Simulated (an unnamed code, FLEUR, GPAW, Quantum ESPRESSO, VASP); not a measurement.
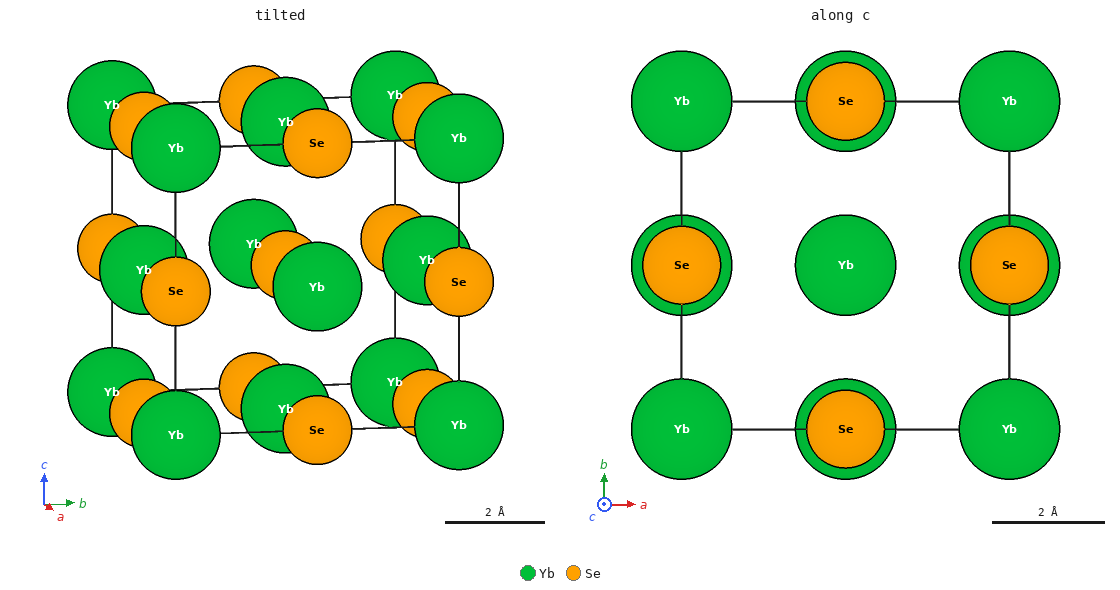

YbSe, rock salt (NaCl type), space group Fm-3m (No. 225), a = 5.867 Å, b = 5.867 Å, c = 5.867 Å, α = 90.00°, β = 90.00°, γ = 90.00° (25.24 Å³/atom). A spheres-only rendering, viewed slightly off an axis and along the c axis. The parallelepiped is the conventional unit cell. The cell is a structure as deposited in the Crystallography Open Database.

The cell was scaled uniformly, at fixed shape and fractional positions, in six programs or potential sets. Alike in all runs: functional PBE; k mesh 8 × 8 × 8 on the run's cell of 2 atoms; occupations fermi-dirac, width 0.05 eV; no spin-orbit coupling.

Energies from the unnamed code (unnamed-code PAW soft_1):

```tsv
volume (Å³/atom)	E − E(lowest point) (meV/atom)
23.729	12.95
24.234	4.91
24.739	0.71
25.244	0.00
25.749	2.36
26.254	7.53
26.759	15.19
```

Q: What equilibrium volume and bulk modulus do these points give?

A: V0 = 25.10 Å³/atom (a0 = 5.856 Å), B0 = 50.4 GPa and B0′ = 4.4. V0 lies 0.6 % below the volume of the cell as given.

The same fit in all programs:

| program | V0 (Å³/atom) | a0 (Å) | B0 (GPa) | B0′ |
| --- | --- | --- | --- | --- |
| unnamed code (unnamed-code PAW soft_1) | 25.10 | 5.856 | 50.4 | 4.4 |
| unnamed-code LAPW (all-electron) | 25.11 | 5.857 | 50.3 | 4.4 |
| VASP (PBE potentials, release 64 Yb, Se) | ? | ? | ? | ? |
| GPAW (PAW data 1.2.1) | 25.27 | 5.869 | 51.0 | 4.5 |
| Quantum ESPRESSO (SSSP 1.3 efficiency) | 24.75 | 5.829 | 53.6 | 4.5 |
| FLEUR (all-electron) | 25.12 | 5.858 | 50.2 | 4.3 |

Q: Estimate the row of VASP (PBE potentials, release 64 Yb, Se).

A: V0 = 25.02 Å³/atom, a0 = 5.850 Å, B0 = 51.6 GPa and B0′ = 4.3. The other rows span 24.75 to 25.27 Å³/atom and 50.2 to 53.6 GPa.

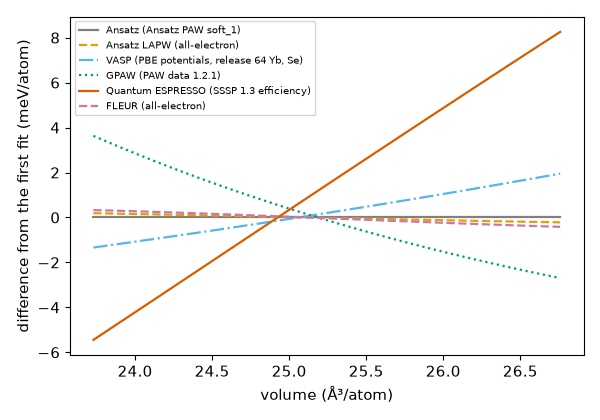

Each fitted curve, counted from its own minimum, less that of the unnamed code (unnamed-code PAW soft_1). With one functional throughout, the spread comes from potentials, basis sets and numerical settings; B0′ is uncertain by a few tenths over so narrow a range. Each run keeps the magnetic state that it reached from a ferromagnetic start.

Notes on single rows: GPAW (PAW data 1.2.1): one-centre terms of the f shell are cut off.

Caveat: semilocal functionals without U treat localised f shells poorly, and where the shell is open runs can settle in different occupations.

Wall time of the runs with 2 atoms in the input, where recorded: PBE equation of state in the unnamed code (2 runs), 29 s to 3 min each on 1 to 2 threads. Each time covers all that its run computed. The hosts were shared, so the times are rough. The unnamed code was a development build. The version of Quantum ESPRESSO was 7.5.
